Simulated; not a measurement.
```
Bi Se
1.0
     4.00532    0.00000    0.00000
    -2.00266    3.46871    0.00000
     0.00000    0.00000   27.04861
Bi Se
6 9
Direct
  0.33333 0.66667 0.26394
  0.00000 0.00000 0.59728
  0.66667 0.33333 0.93061
  0.33333 0.66667 0.06939
  0.00000 0.00000 0.40272
  0.66667 0.33333 0.73606
  0.66667 0.33333 0.12830
  0.33333 0.66667 0.46164
  0.00000 0.00000 0.79497
  0.00000 0.00000 0.20503
  0.66667 0.33333 0.53836
  0.33333 0.66667 0.87170
  0.00000 0.00000 0.00000
  0.66667 0.33333 0.33333
  0.33333 0.66667 0.66667
```

Space group R-3m; computed pressure about 10 GPa in this cell.

Computed with an electronic-structure code, Kohn-Sham DFT of a periodic cell, PBE, built-in PAW.

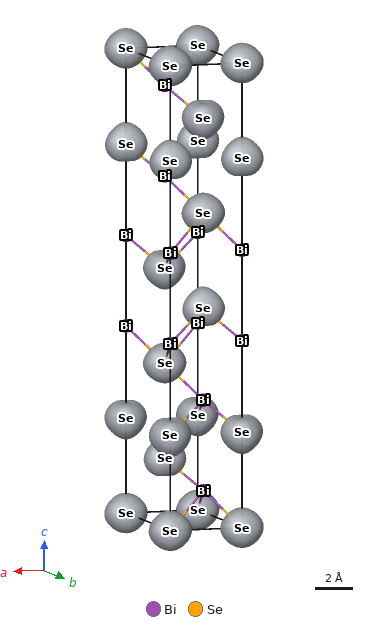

Bi$_{2}$Se$_{3}$. Isosurface of the electron localisation function at 0.7 (grey), seen at an oblique angle. Only the valence region is drawn (cores and ρ < 0.01 e/Å³ removed). Sticks mark near contacts.

Core electrons are frozen (PAW), and the valence fields are smoothed inside the atomic spheres.

### Where are the electrons localised?

The ELF exceeds this value in nine regions wrapped around Se (the valence shell of each), counted in one cell of 15 atoms. Any copies at cell faces, edges or corners count once. Profiles from the grid: Bi–Se (2.81 Å): the ELF is about 0.45 at the midpoint and 0.35 at its lowest between the atoms. Bi–Se (2.98 Å): the ELF is about 0.35 at the midpoint.

The PBE cell relaxation behind this (5 atoms in its input) needed 82 s of wall time on 2 threads of Arm Neoverse V2, with a peak memory of 0.64 GiB. Launch command: `dft run input.yaml --threads 2 --pin off --max-ram 5632MiB --backend cpu --events-out ev --progress --plain --runs-dir out`. The host was shared with other jobs. The program was a development build.
